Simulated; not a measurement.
# Ni3Pt: what the electrons do

Space group Pm-3m; the calculation finds a residual pressure of about −5 GPa at this fixed cell; spin-polarised. Net moment 2.5 μB in the 4-atom cell of the calculation; other magnetic orders weren't tried. The cell comes from a database of computed structures, not from a measurement.

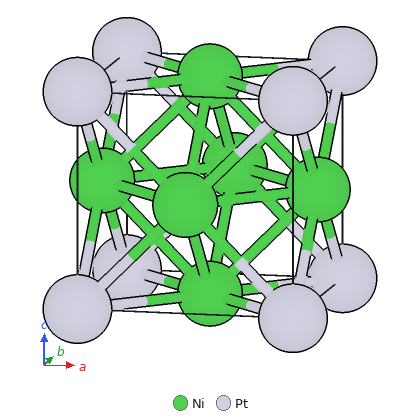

The conventional cell.

```yaml
crystal:
  lattice:
    - [3.62457, 0.00000, 0.00000]
    - [0.00000, 3.62457, 0.00000]
    - [0.00000, 0.00000, 3.62457]
  atoms:
    - { symbol: Ni, position: [0.50000, 0.00000, 0.50000] }
    - { symbol: Ni, position: [0.00000, 0.50000, 0.50000] }
    - { symbol: Ni, position: [0.50000, 0.50000, 0.00000] }
    - { symbol: Pt, position: [0.00000, 0.00000, 0.00000] }
```

Theory: DFT PBEsol, scalar-relativistic, plane waves, PAW.

Core electrons are frozen (PAW), so the maps are meaningful between the atoms, not at the nuclei.

### 1. Bonding charge

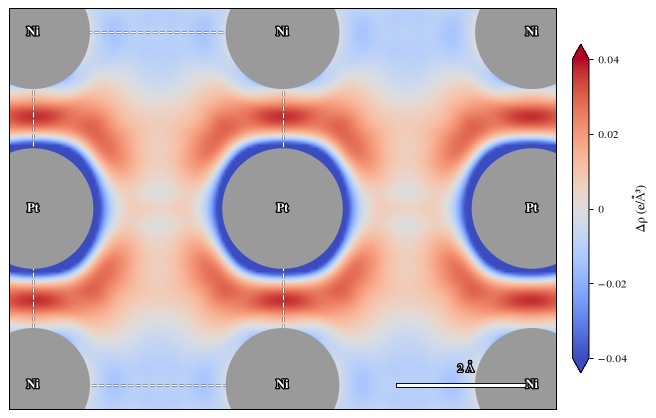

Bonding charge density, ρ(crystal) − Σ ρ(neutral atoms): a map on the (110) plane of the conventional cell, with grey discs over the atomic cores. Cores are masked to 0.8 Å (Ni) and 0.9 Å (Pt).

Describe the bonding charge.

Ni–Ni (2.56 Å): Δρ is +0.007 e/Å³ at the midpoint (this contact isn't in the plane drawn). Ni–Pt (2.56 Å): Δρ is +0.03 e/Å³ at the midpoint. Over the whole cell, outside the masked cores, the largest gain, 0.04 e/Å³, lies 1.3 Å from a nickel nucleus and 1.3 Å from a platinum one, and the largest loss lies at the edge of the masked core of Pt. In all about 0.13 e an atom is rearranged against the free atoms. Bader charges: Ni +0.19 and Pt −0.58 e. Among metals such charges hang on how the charge between the atoms is shared out.

### 2. States by energy

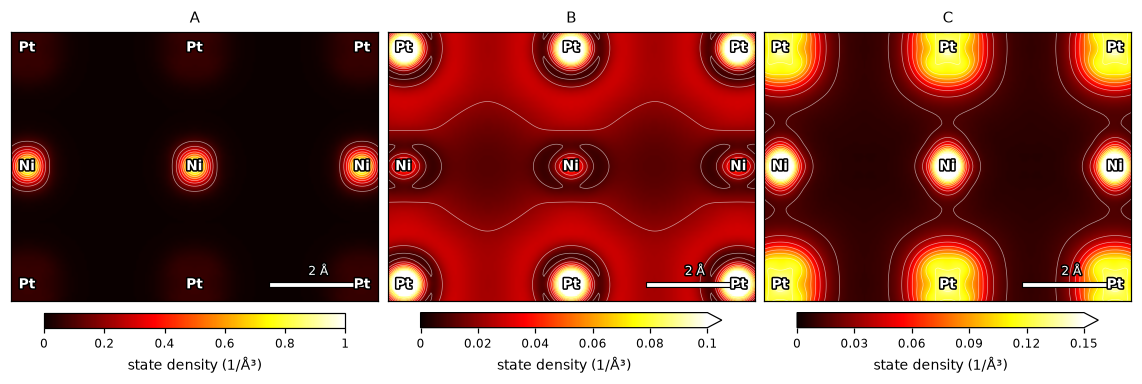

Ni3Pt: densities of the states in three energy windows, on the (110) plane of the conventional cell.

Match the panels to the energy ranges (zero at the Fermi level): −9.6 to −6.4 eV, −6.4 to −3.2 eV and 0.0 to +1.2 eV.

Panel A: 0.0 to +1.2 eV, the empty states just over the Fermi level, mainly Ni 3d (75 %), Pt 5d (15 %) and Ni 4s (10 %).
Panel B: −9.6 to −6.4 eV, the lower third of the occupied valence band, mainly Ni 4s (55 %) and Pt 6s (35 %).
Panel C: −6.4 to −3.2 eV, the middle third of the occupied valence band, mainly Pt 5d (50 %), Ni 3d (35 %) and Ni 4s (10 %).
The characters are Löwdin shares on a minimal set of atomic orbitals.

### 3. Moving an atom

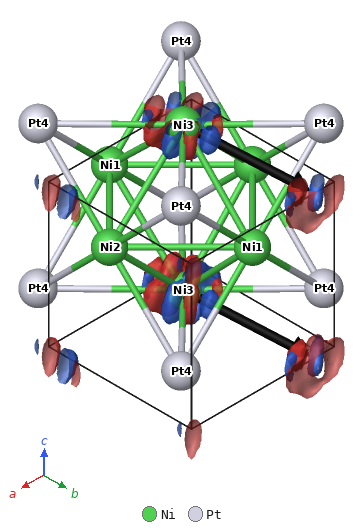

Ni3 was moved by 0.05 Å roughly along [−1 2 −1] in the axes of the cell drawn (arrow, not to scale). Change of the density less the rigid motion of the neutral atom's own density: blue surfaces at +0.01 and red ones at −0.01 e/Å³, in the cell of the calculation (origin moved) seen along [111].

Describe the electronic response.

About 0.03 e is rearranged in the cell. Outside the cores the largest gain, 0.008 e/Å³, lies 1.2 Å from a platinum nucleus and 1.4 Å from a nickel one, and the largest loss, 0.008 e/Å³, lies 1.0 Å from a platinum nucleus and 1.6 Å from a nickel one.

How much does the computed force on the atom change?

The force on it changes by 0.47 eV/Å along the move, against it: a stiffness of about 9.3 eV/Å² for this sublattice shift.

Run times: 44 s (base cell), 13 s (state densities) and 7.6 min (moved atom), on 2 threads of Arm Neoverse N1, on a shared host.
